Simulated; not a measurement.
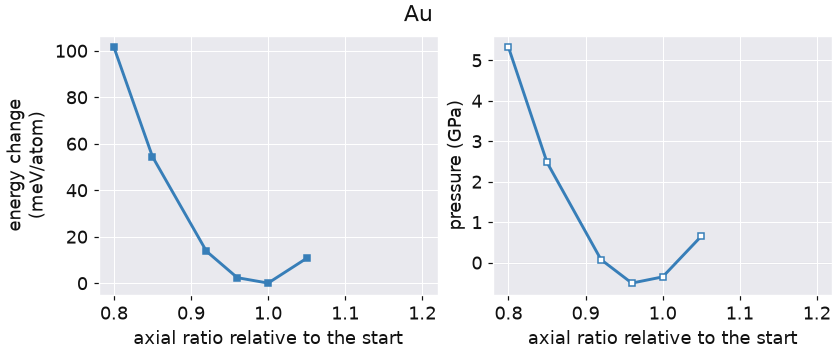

The plot gives the computed energy change and pressure against relative axial ratio for Au, space group Cmcm (No. 63).

Structure:
```yaml
crystal:
  lattice:
    - [1.41131, -2.55593, 0.00000]
    - [1.41131, 2.55593, 0.00000]
    - [0.00000, 0.00000, 4.89317]
  atoms:
    - { symbol: Au, position: [0.66533, 0.33467, 0.25000] }
    - { symbol: Au, position: [0.33467, 0.66533, 0.75000] }
```

Method: deformation of a crystal at fixed volume, lengths along the axis scaled against those across it, fractional coordinates fixed, by plane-wave density functional theory with PAW datasets, free energies less that of the undisturbed cell, pressure positive in compression; scalar-relativistic. Level: r2SCAN, no spin polarisation.

- wave cutoff: 500 eV
- k mesh: 22×22×12
- occupations: Gaussian
- smearing width: 0.15 eV
- k shift: (0, 0, 0) (mesh steps)
- start: as given
- path: axial
- axis direction: (0, 0, 1) (Cartesian unit vector)

The points at relative axial ratio 1.10 and 1.20 are left out of the plot. What values does the calculation give there?

```
axial ratio relative to the start  energy change (meV/atom)  pressure (GPa)
                             1.10                        34           2.527
                             1.20                       123           9.098
```

Caveats: reference crystal is not relaxed; the atomic fractions, and in a volume scan the shape, are frozen while scaling, which makes layered, chain and framework solids too stiff.

Run times: 7 of the runs behind this (r2SCAN single point; inputs of 2 atoms) needed 78 to 92 s of wall time each (median 87 s), on one thread of Intel Xeon Platinum 8259CL (Skylake/Cascade Lake). Launch command: `dft run input.yaml --threads 1 --pin off --max-ram 2560MiB --backend cpu --events-out ev --progress --plain --runs-dir out`. The hosts were shared, so the times are rough. The program was a development build.
